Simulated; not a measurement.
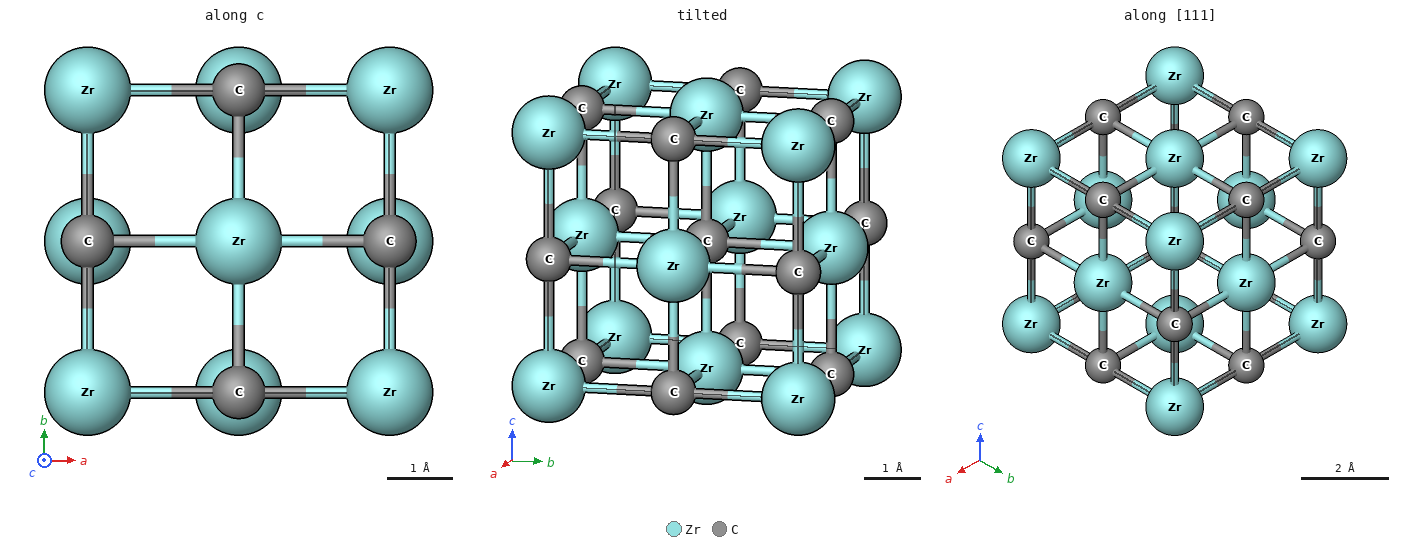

Drawn in the ball-and-stick manner and seen along the c axis, slightly off an axis and along [111]. One conventional unit cell is outlined, and atoms on its boundary appear in each equivalent place.

Question: What composition does the cell have?

Answer: ZrC. The cell holds 4 Zr, 4 C, counting shared atoms by their share.

Question: Which of the Bravais lattices applies?

Answer: Face-centred cubic.

Question: Which prototype does it follow?

Answer: Rock salt (NaCl type).

Question: Give the coordination environment of C.

Answer: Each C has six Zr in an octahedral arrangement at about 2.3 Å.

Question: What kind of network do the bonds form?

Answer: The bonds build a three-dimensional framework.

The cell started as a structure listed in the Materials Project, with elements exchanged, so it need not be a known form of the compound. The geometry comes from a coarse first relaxation with the program, DFT PBEsol, scalar-relativistic, plane waves, PAW.

Time and hardware: the PBEsol cell relaxation behind this (2 atoms in its input) took 2.3 s on one thread of Intel Xeon 6975P-C (Granite Rapids), with a peak memory of 0.34 GiB. The host was shared, and the program was a development build.
